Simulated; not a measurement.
Run report: BiS2, band-structure calculation (part 2 of 2)

Continued. System: BiS2 (C2/m, 12 atoms in the cell). Method: DFT PBE, spin-orbit coupling, plane waves, PAW; cutoff 420 eV, 8×8×4 k-mesh, Gaussian smearing of 0.02 eV. The structure derives from a Materials Project entry.

Geometry of the input (Å; fractional positions):
```
7.9715  -2.0419  -0.0507
7.9715  2.0419  -0.0507
-7.1239  0.0000  9.5057
Bi 0.7000  0.7000  0.5967
Bi 0.6102  0.6102  0.8989
Bi 0.3898  0.3898  0.1011
Bi 0.3000  0.3000  0.4033
S  0.6573  0.6573  0.3459
S  0.2086  0.2086  0.8488
S  0.0789  0.0789  0.0407
S  0.7914  0.7914  0.1512
S  0.9638  0.9638  0.5496
S  0.9211  0.9211  0.9593
S  0.3427  0.3427  0.6541
S  0.0362  0.0362  0.4504
```

What the program printed, continued:
```
  k-point 0: bands = ["-17.2942", "-17.2942", "-17.2925", "-17.2925", "-17.2756", "-17.2756", "-17.2749", "-17.2749", "-17.2506", "-17.2506", "-17.2481", "-17.2481", "-17.2410", "-17.2410", "-17.2408", "-17.2408", "-14.3180", "-14.3180", "-14.3158", "-14.3158", "-14.3024", "-14.3024", "-14.2977", "-14.2977", "-14.2895", "-14.2895", "-14.2801", "-14.2801", "-14.2767", "-14.2767", "-14.2711", "-14.2711", "-14.2635", "-14.2635", "-14.2616", "-14.2616", "-14.2513", "-14.2513", "-14.2406", "-14.2406", "-7.8548", "-7.8548", "-7.5753", "-7.5753", "-6.2454", "-6.2454", "-6.2188", "-6.2188", "-5.0260", "-5.0260", "-4.8619", "-4.8619", "-4.6171", "-4.6171", "-4.4669", "-4.4669", "-2.1853", "-2.1853", "-1.9326", "-1.9326", "-1.9195", "-1.9195", "-1.2081", "-1.2081", "1.8465", "1.8465", "2.6074", "2.6074", "2.8225", "2.8225", "3.0236", "3.0236", "3.5448", "3.5448", "3.7880", "3.7880", "3.7996", "3.7996", "3.9905", "3.9905", "4.0886", "4.0886", "4.2345", "4.2345", "4.7122", "4.7122", "4.8933", "4.8933", "5.1580", "5.1580", "5.1980", "5.1980", "5.6132", "5.6132", "5.7011", "5.7011", "5.9752", "5.9752", "6.1321", "6.1321", "6.3605", "6.3605", "6.6614", "6.6614", "6.8471", "6.8471", "7.0013", "7.0013", "7.7613", "7.7613", "8.1500", "8.1500", "8.2000", "8.2000", "9.2123", "9.2123", "9.2697", "9.2697", "9.5875", "9.5875", "9.8531", "9.8531", "10.0910", "10.0910", "10.2151", "10.2151", "10.2917", "10.2917", "10.5917", "10.5917", "10.6349", "10.6349"]
  k-point 1: bands = ["-17.2942", "-17.2942", "-17.2925", "-17.2925", "-17.2756", "-17.2756", "-17.2749", "-17.2749", "-17.2506", "-17.2506", "-17.2481", "-17.2481", "-17.2410", "-17.2410", "-17.2408", "-17.2408", "-14.3180", "-14.3180", "-14.3158", "-14.3158", "-14.3023", "-14.3023", "-14.2977", "-14.2977", "-14.2895", "-14.2895", "-14.2801", "-14.2801", "-14.2767", "-14.2767", "-14.2711", "-14.2711", "-14.2636", "-14.2636", "-14.2616", "-14.2616", "-14.2513", "-14.2513", "-14.2406", "-14.2406", "-7.8355", "-7.8355", "-7.5958", "-7.5958", "-6.2562", "-6.2562", "-6.2353", "-6.2353", "-4.9593", "-4.9593", "-4.8277", "-4.8277", "-4.6359", "-4.6359", "-4.5115", "-4.5115", "-2.2015", "-2.2015", "-2.0003", "-2.0003", "-1.7817", "-1.7817", "-1.2874", "-1.2874", "1.8843", "1.8843", "2.3633", "2.3633", "2.7668", "2.7668", "3.2142", "3.2142", "3.4787", "3.4787", "3.7467", "3.7467", "3.8573", "3.8573", "4.0276", "4.0276", "4.1817", "4.1817", "4.4919", "4.4919", "4.7295", "4.7295", "4.9806", "4.9806", "5.1329", "5.1329", "5.3621", "5.3621", "5.6023", "5.6023", "5.6433", "5.6433", "5.7591", "5.7591", "5.9887", "5.9887", "6.3210", "6.3210", "6.6325", "6.6325", "6.7000", "6.7000", "6.8599", "6.8599", "7.8694", "7.8694", "8.1199", "8.1199", "8.4656", "8.4656", "9.1619", "9.1619", "9.3339", "9.3339", "9.5842", "9.5842", "9.8013", "9.8013", "9.9980", "9.9980", "10.2662", "10.2662", "10.3863", "10.3863", "10.5427", "10.5427", "10.7095", "10.7095"]
  k-point 2: bands = ["-17.2942", "-17.2942", "-17.2925", "-17.2925", "-17.2756", "-17.2756", "-17.2749", "-17.2749", "-17.2506", "-17.2506", "-17.2481", "-17.2481", "-17.2410", "-17.2410", "-17.2409", "-17.2409", "-14.3180", "-14.3180", "-14.3158", "-14.3158", "-14.3023", "-14.3023", "-14.2978", "-14.2978", "-14.2895", "-14.2895", "-14.2801", "-14.2801", "-14.2767", "-14.2767", "-14.2711", "-14.2711", "-14.2636", "-14.2636", "-14.2616", "-14.2616", "-14.2513", "-14.2513", "-14.2406", "-14.2406", "-7.8120", "-7.8120", "-7.6207", "-7.6207", "-6.2591", "-6.2591", "-6.2583", "-6.2583", "-4.8857", "-4.8857", "-4.7680", "-4.7680", "-4.6776", "-4.6776", "-4.5661", "-4.5661", "-2.1563", "-2.1563", "-2.1202", "-2.1202", "-1.5568", "-1.5568", "-1.4634", "-1.4634", "1.9613", "1.9613", "2.1604", "2.1604", "2.8795", "2.8795", "2.8996", "2.8996", "3.6605", "3.6605", "3.7992", "3.7992", "4.0034", "4.0034", "4.0955", "4.0955", "4.3014", "4.3014", "4.5314", "4.5314", "4.7985", "4.7985", "4.8787", "4.8787", "5.2922", "5.2922", "5.3955", "5.3955", "5.5689", "5.5689", "5.6825", "5.6825", "5.7166", "5.7166", "5.8617", "5.8617", "6.2036", "6.2036", "6.2770", "6.2770", "6.6948", "6.6948", "6.8484", "6.8484", "7.9436", "7.9436", "8.0938", "8.0938", "8.8460", "8.8460", "8.9306", "8.9306", "9.4945", "9.4945", "9.5394", "9.5394", "9.8346", "9.8346", "9.8466", "9.8466", "10.3074", "10.3074", "10.4417", "10.4417", "10.5806", "10.5806", "10.6927", "10.6927"]
  k-point 77: bands = ["-17.2942", "-17.2942", "-17.2925", "-17.2925", "-17.2754", "-17.2754", "-17.2750", "-17.2750", "-17.2506", "-17.2506", "-17.2481", "-17.2481", "-17.2410", "-17.2410", "-17.2409", "-17.2409", "-14.3180", "-14.3180", "-14.3159", "-14.3159", "-14.3030", "-14.3030", "-14.2971", "-14.2971", "-14.2895", "-14.2895", "-14.2800", "-14.2800", "-14.2769", "-14.2769", "-14.2711", "-14.2711", "-14.2640", "-14.2640", "-14.2610", "-14.2610", "-14.2513", "-14.2513", "-14.2405", "-14.2405", "-7.7101", "-7.7101", "-7.5116", "-7.5116", "-6.6257", "-6.6257", "-6.6107", "-6.6107", "-4.8063", "-4.8063", "-4.8042", "-4.8042", "-3.7587", "-3.7587", "-3.5982", "-3.5982", "-3.2852", "-3.2852", "-3.1916", "-3.1916", "-1.2553", "-1.2553", "-1.2076", "-1.2076", "2.4304", "2.4304", "2.6763", "2.6763", "2.9389", "2.9389", "2.9982", "2.9982", "3.4032", "3.4032", "3.4457", "3.4457", "3.6745", "3.6745", "3.6908", "3.6908", "4.6526", "4.6526", "4.7221", "4.7221", "4.9517", "4.9517", "5.0032", "5.0032", "5.0484", "5.0484", "5.2174", "5.2174", "5.6504", "5.6504", "5.6582", "5.6582", "5.8352", "5.8352", "5.8434", "5.8434", "5.9093", "5.9093", "6.1047", "6.1047", "6.6347", "6.6347", "6.6717", "6.6717", "8.1378", "8.1378", "8.2715", "8.2715", "8.7794", "8.7794", "8.8976", "8.8976", "9.4936", "9.4936", "9.5907", "9.5907", "9.9037", "9.9037", "10.1220", "10.1220", "10.3689", "10.3689", "10.3889", "10.3889", "10.9656", "10.9656", "10.9759", "10.9759"]
--- Löwdin populations: 12 sites ---
  site symbol       q [e]
     0     Bi     14.2325
     1     Bi     14.2405
     2     Bi     14.2405
     3     Bi     14.2325
     4      S      6.4238
     5      S      6.4434
     6      S      6.1668
     7      S      6.4434
     8      S      6.2127
     9      S      6.1668
    10      S      6.4238
    11      S      6.2127
  spilling = 0.005190 (of n_electrons = 108.000000)
```

File populations.tsv:
```
# site	symbol	l	j	q
# orbitals = lowdin
# n_electrons = 108.000000
# spilling = 0.005190
0	Bi	0_6S	0.5	1.947480
0	Bi	1_6P	0.5	0.973894
0	Bi	1_6P	1.5	1.312780
0	Bi	2_5D	1.5	3.999471
0	Bi	2_5D	2.5	5.998882
1	Bi	0_6S	0.5	1.947497
1	Bi	1_6P	0.5	0.982925
1	Bi	1_6P	1.5	1.311838
1	Bi	2_5D	1.5	3.999444
1	Bi	2_5D	2.5	5.998840
2	Bi	0_6S	0.5	1.947497
2	Bi	1_6P	0.5	0.982925
2	Bi	1_6P	1.5	1.311838
2	Bi	2_5D	1.5	3.999444
2	Bi	2_5D	2.5	5.998840
3	Bi	0_6S	0.5	1.947480
3	Bi	1_6P	0.5	0.973894
3	Bi	1_6P	1.5	1.312780
3	Bi	2_5D	1.5	3.999471
3	Bi	2_5D	2.5	5.998882
4	S	0_3S	0.5	1.852607
4	S	1_3P	0.5	1.535733
4	S	1_3P	1.5	3.035508
5	S	0_3S	0.5	1.855641
5	S	1_3P	0.5	1.540939
5	S	1_3P	1.5	3.046791
6	S	0_3S	0.5	1.830791
6	S	1_3P	0.5	1.454759
6	S	1_3P	1.5	2.881212
7	S	0_3S	0.5	1.855641
7	S	1_3P	0.5	1.540939
7	S	1_3P	1.5	3.046791
8	S	0_3S	0.5	1.838994
8	S	1_3P	0.5	1.465645
8	S	1_3P	1.5	2.908056
9	S	0_3S	0.5	1.830791
9	S	1_3P	0.5	1.454759
9	S	1_3P	1.5	2.881212
10	S	0_3S	0.5	1.852607
10	S	1_3P	0.5	1.535733
10	S	1_3P	1.5	3.035508
11	S	0_3S	0.5	1.838994
11	S	1_3P	0.5	1.465645
11	S	1_3P	1.5	2.908056
```

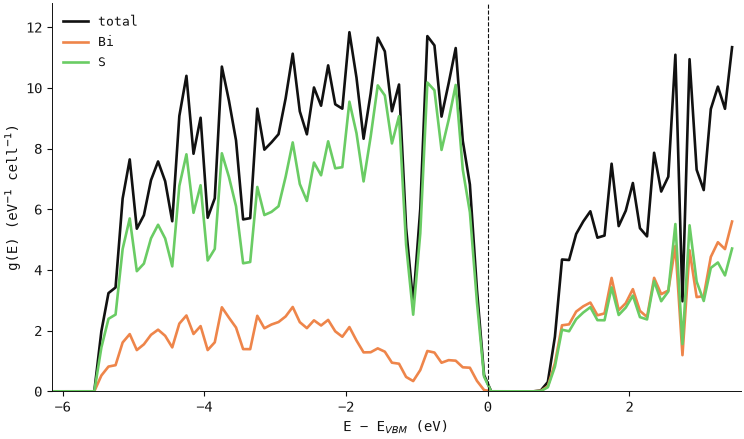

**Figure 1.** Density of states (projected on Löwdin-orthogonalised atomic shells), with energies from the valence-band top. There is a gap of 0.70 eV on the k-point mesh.

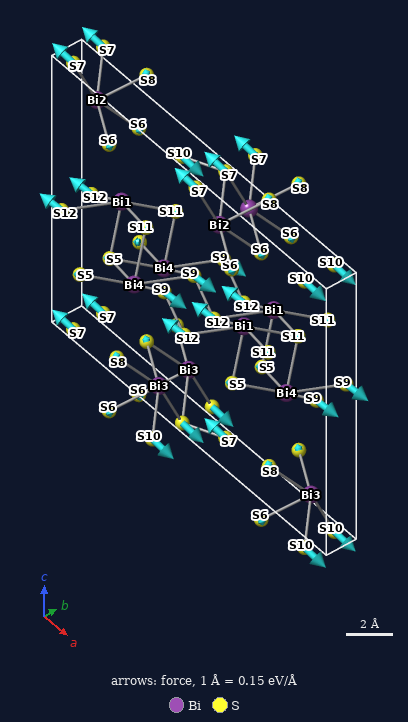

**Figure 2.** Forces on the atoms as teal arrows (ball-and-stick view of the cell 2 times as large as that of the calculation, set on its symmetry axes, seen slightly off an axis; bonded neighbours outside the cell are drawn too; atoms are numbered from 1 in the order of the input). The largest act on S7, S10 (0.19 eV/Å); S9, S12 (0.19 eV/Å). The geometry is not a stationary point of this energy.

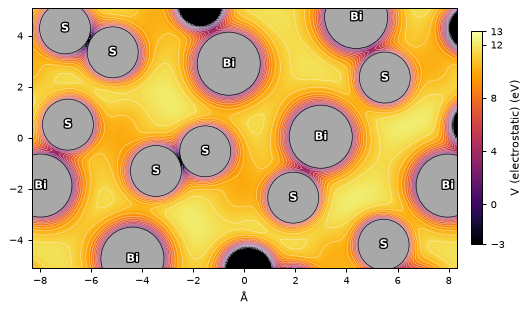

**Figure 3.** Electrostatic potential energy of an electron on the (010) plane of the conventional cell. Grey discs, where drawn, cover atomic cores. The section cuts through Bi and S sites. Outside the cores the potential energy rises away from the atoms and is highest about 2.1 Å from the nearest atoms; outside the discs it spans about 15 eV, and its zero is arbitrary. The fields are those of the smooth PAW valence density.

The PBE single point with spin-orbit coupling behind this (12 atoms in its input) took 6 min of wall time on 8 threads of Arm Neoverse V2, with a peak memory of 8.2 GiB. Command: `dft run input.yaml --threads 8 --pin off --max-ram 22528MiB --backend cpu --events-out ev --progress --plain --runs-dir out`. The host was shared, and the program was a development build.
